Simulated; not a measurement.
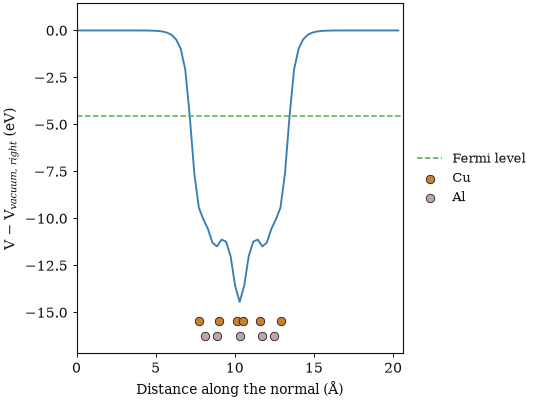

Write a caption with the findings.

Plane-averaged electrostatic potential energy of an electron across the slab; circles at the bottom mark the heights of the atoms (positions after relaxation). System: a (001) slab cut from AlCu (C2/m), of composition Al5Cu6 (not the bulk's), ended by Cu planes, 11 atoms in the cell. Level of theory: DFT PBEsol, scalar-relativistic, plane waves, PAW, no spin polarisation, 9×6×1 k mesh, 420 eV cutoff, Gaussian smearing of 0.1 eV.

The work function is 4.55 eV, the same on both faces. The two vacuum levels agree, so the slab has no net dipole along its normal. The outermost atoms are 5.2 Å apart, which leaves 15.4 Å of vacuum in a cell 20.6 Å high.

The PBEsol relaxation behind this (11 atoms in its input) took 26 min of wall time on one thread of Intel Xeon at 2.5 GHz (Skylake/Cascade Lake), with a peak memory of 1.1 GiB. The host was shared with other jobs. The program was a development build.
